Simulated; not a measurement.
System: GdB₆, space group Pm-3m, 7 atoms in the cell.

```cif
data_structure
_symmetry_space_group_name_H-M 'P 1'
_symmetry_Int_Tables_number 1
_cell_length_a 4.1468
_cell_length_b 4.1468
_cell_length_c 4.1468
_cell_angle_alpha 90.000
_cell_angle_beta 90.000
_cell_angle_gamma 90.000
_cell_volume 71.31
loop_
_atom_site_label
_atom_site_type_symbol
_atom_site_fract_x
_atom_site_fract_y
_atom_site_fract_z
_atom_site_occupancy
Gd1 Gd 0.00000 0.00000 0.00000 1
B1 B 0.20700 0.50000 0.50000 1
B2 B 0.50000 0.20700 0.50000 1
B3 B 0.79300 0.50000 0.50000 1
B4 B 0.50000 0.79300 0.50000 1
B5 B 0.50000 0.50000 0.20700 1
B6 B 0.50000 0.50000 0.79300 1
```

Level of theory: DFT with PBE, PAW plane waves, Ueff = 6.91 eV on Gd f, spin-polarised, 6×6×6 k mesh, 420 eV cutoff, Fermi-Dirac smearing of 0.1 eV.

Predict the main features of the band structure. The path is Γ–X–M–Γ–R–X–R–M.

A metal: 1 spin-up and 1 spin-down bands cross the Fermi level along this path. Bands cross the Fermi level on Γ–X, X–M, M–Γ, R–X and X–R, and not on Γ–R and R–M. At X the nearest levels lie 1.75 eV below and 0.91 eV above the Fermi level.

The atoms aren't at rest in this cell (largest force 2.0 eV/Å), so the relaxed material can differ. Spin-orbit coupling is left out, which matters for Gd.

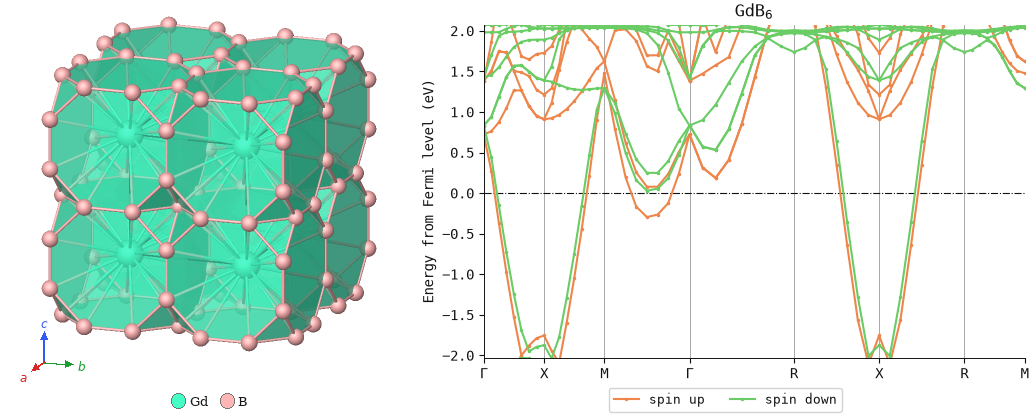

Band structure, beside the structure. Energies are counted from the Fermi level. The path runs straight from each named point to the next.

Run time: the run behind this (7 atoms in its input) took 34 s on one thread (processor not recorded). The program was a development build.
